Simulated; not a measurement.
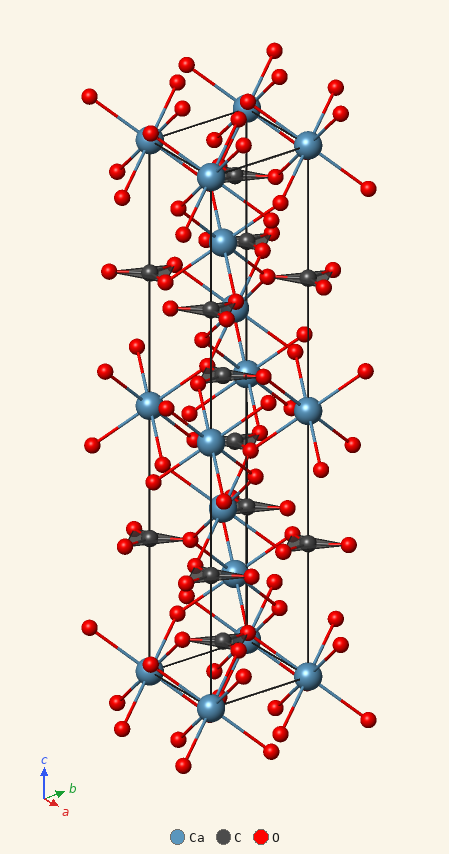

The figure gives a polyhedral picture of the atoms, viewed slightly off an axis. The conventional unit cell is outlined; an atom on or near a face, edge or corner is repeated at each equivalent position. Some neighbours outside the box are added.

Unit-cell dimensions: a = 4.95 Å, b = 4.95 Å, c = 17.01 Å, α = 90.00°, β = 90.00°, γ = 120.00°.

The bonds drawn are C–O up to 1.65 Å, Ca–O up to 2.96 Å (cut-off distances).

The composition is CaCO3.

Question: Give the crystal system and centring.

Answer: Rhombohedral (trigonal R) lattice; the crystal system is trigonal.

Question: What is the coordination of C?

Answer: Three O in a trigonal planar arrangement at about 1.3 Å.

Question: Is the bonded network molecular, chain-like, layered or three-dimensional?

Answer: With all bonds counted the structure is a three-dimensional framework. Leaving out the bonds to Ca, what remains is separate CO3 groups.

Question: What are the polyhedra, and do they share corners, edges or faces?

Answer: The polyhedra are CO3 triangles; they share no atoms with one another.

About the cell: it is a measured structure from the Crystallography Open Database, scaled to 98.0 % of the listed volume, and it is unrelaxed. The program was used for an electronic-structure calculation on it.

At this level of theory the cell isn't at rest (compressed, at 5 GPa and force components up to 1.2 eV/Å), so its distances can differ from those at equilibrium, the more so the softer the solid.

Timing: the run behind this (10 atoms in its input) took 77 s on one thread (processor not recorded). The program was a development build.
